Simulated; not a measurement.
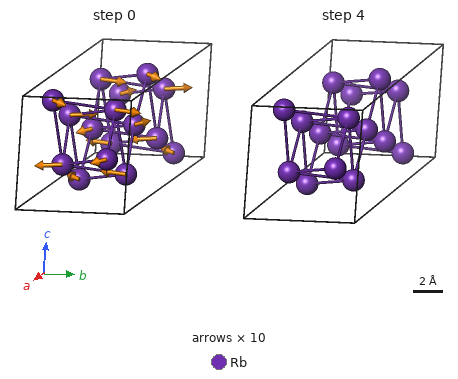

The structure of a crystal of Rb (set up in C2/c) before (left) and after (right) a relaxation, at one scale. The orange arrows give the displacements (the part carried along by the change of the cell is left out), magnified 10 times.

Style: ball-and-stick. Shown: the conventional cell (2 times the calculation's cell), slightly off an axis. Lengths and directions refer to the drawn axes.

Level of theory: DFT PBE, scalar-relativistic, plane waves, PAW.

Input
```yaml
crystal:
  lattice:
    - [11.978369, -3.919739, 0.0]
    - [11.978369, 3.919739, 0.0]
    - [-2.229886, 0.0, 7.689872]
  atoms:
    - { symbol: Rb, position: [0.827639, 0.300569, 0.559181] }
    - { symbol: Rb, position: [0.699431, 0.172361, 0.940819] }
    - { symbol: Rb, position: [0.463193, 0.914429, 0.686205] }
    - { symbol: Rb, position: [0.172361, 0.699431, 0.440819] }
    - { symbol: Rb, position: [0.536807, 0.085571, 0.313795] }
    - { symbol: Rb, position: [0.085571, 0.536807, 0.813795] }
    - { symbol: Rb, position: [0.300569, 0.827639, 0.059181] }
    - { symbol: Rb, position: [0.914429, 0.463193, 0.186205] }
basis:
  ecutwfc: 420
kpoints:
  mp_grid: { grid: [6, 6, 6] }
hamiltonian:
  xc: pbe
scf:
  occupations: { method: gaussian, width: 0.1 }
output:
  forces: true
  stress: true
  eigenvalues: true
relax:
  adjacent_minimum: "off"
  f_tol: 0.005
  max_steps: 80
  cell: { stress_tol: 0.05 }
```

Q: Summarise the run.

A: Over 3 accepted moves (4 points after the start) the energy falls by 34.1 meV per cell of the calculation. The largest force component goes from 0.026 to 0.0021 eV/Å. The pressure goes from 0.04 to 0.01 GPa. At 1 point the geometry stayed and the basis and grid were re-selected for the new cell (energy shift of less than 0.05 meV per cell of the calculation at most each time). The largest moves relative to the cell, 0.20 Å, are those of Rb3, Rb5, Rb6 and Rb8. Rb6 goes roughly along +b. The volume changes by +0.6 %, with a 23.957 → 24.124 Å (+0.7 %), b 7.839 → 7.985 Å (+1.9 %), c 8.007 → 7.986 Å (−0.3 %), β 106.2° → 109.2°. Near-neighbour distances that change, for instance: Rb1–Rb4 5.078 → 4.894 Å, Rb1–Rb8 5.086 → 4.910 Å, Rb3–Rb5 5.078 → 4.912 Å, Rb1–Rb4 (another image) 4.739 → 4.903 Å. The space group, which depends on the tolerance, stays C2/c (No. 15). The run took about 24 core-minutes on a shared host.
